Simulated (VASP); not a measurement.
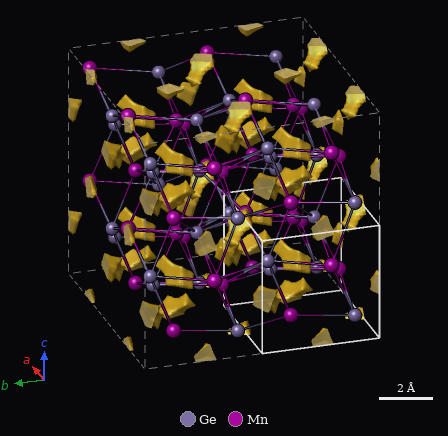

The yellow surface encloses the points that the centre of a probe sphere of radius 0.30 Å can occupy in MnGe (P2_13), computed on a grid of about 0.13 Å (2×2×2 cells shown, view from a free direction; pale faces close the region where the box cuts it).

Hard-sphere model; covalent radii (Cordero): Ge 1.20 Å, Mn 1.39 Å.

Origin of the cell: a cell listed in the Materials Project, as set up for an electronic-structure calculation.

```xyz
8
Lattice="4.7250 0.0000 0.0000 0.0000 4.7250 0.0000 0.0000 0.0000 4.7250" Properties=species:S:1:pos:R:3 pbc="T T T"
Ge    0.7448    0.7448    0.7448
Ge    3.1073    1.6177    3.9802
Ge    3.9802    3.1073    1.6177
Ge    1.6177    3.9802    3.1073
Mn    4.0771    4.0771    4.0771
Mn    1.7146    3.0104    0.6479
Mn    0.6479    1.7146    3.0104
Mn    3.0104    0.6479    1.7146
```

> Describe the connectivity of the accessible space.

They are isolated pockets that do not connect across cells.

> What share of the cell can the probe's centre reach?

About 2.4 % of the volume (2.6 Å³ of 105.5 Å³).

> Give the largest included and the largest free sphere.

The largest sphere that fits anywhere has a diameter of 1.30 Å; the largest that can travel through the crystal, about 0.4 Å.

> How does the connectivity change as the probe shrinks?

Below a radius of about 0.22 Å the space forms a three-dimensional network. These are grid estimates, good to about 0.05 Å.

The PBE single point behind this (8 atoms in its input) took 3.1 min of wall time on one MPI rank of Intel Xeon 6975P-C (Granite Rapids). Command: `mpirun -np 1 vasp_std > vasp.out`. The host was shared, so the time is rough.
